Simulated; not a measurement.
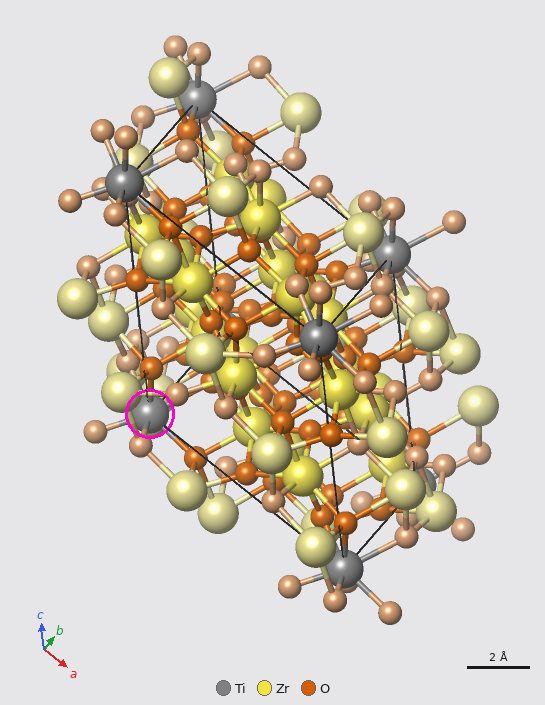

A ball-and-stick rendering, viewed slightly off an axis. Atoms at the boundary of the cell (the run's own, in a reduced setting) (the box) are drawn once for each face, edge or corner they touch. The bonded neighbours beyond the faces are included, in fainter colours.

The composition is Zr15TiO32.

What lies around Zr?

Seven O at about 2.0 to 2.3 Å. Some metal-metal contacts may not be counted.

Name the atom inside the ring and give its neighbours.

It is the only titanium atom in the cell, bonded to seven O at about 1.9 to 2.3 Å.

Describe the bonded network.

The bonds build a three-dimensional framework.

The structure was taken from a measured structure from the Crystallography Open Database, repeated into a supercell with a point defect put in. The atoms were relaxed in a fixed cell with DFT, PBE, plane-wave PAW, scalar-relativistic, frozen cores.

Cost: the run behind this (48 atoms in its input) took 8.1 min of wall time on 4 threads of Intel Xeon Platinum 8259CL (Skylake/Cascade Lake), with a peak memory of 4.5 GiB. The host was shared, and the program was a development build.
